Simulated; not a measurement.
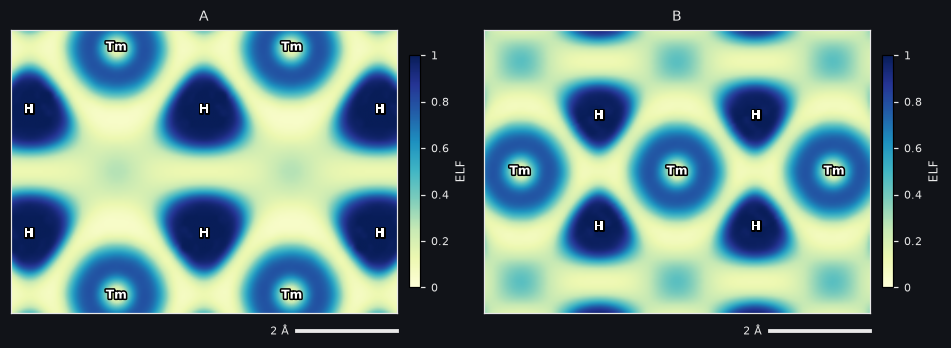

TmH$_{2}$. The ELF of two cells that differ in size, on the (101̄) plane of each (indices in the axes of the calculation cell), at one length scale and on one colour scale: A has 10.1 Å³ an atom and B 7.3.

Theory: DFT, PBE, PAW with the program's default frozen-core files, scalar-relativistic.

What changes from the larger cell to the smaller?

Answer. From the larger cell to the smaller, the shortest Tm–H contact goes from 2.14 to 1.92 Å, and the density at its midpoint from 0.48 to 0.86 e/Å³, the ELF there from 0.20 to 0.35; the pressure goes from 14 to 74 GPa.

Of two timed runs behind this (inputs of 3 atoms), the shorter needed 0.83 s of wall time and the longer 0.91 s, on 2 threads of Arm Neoverse V2. The hosts were shared, and the program was a development build.
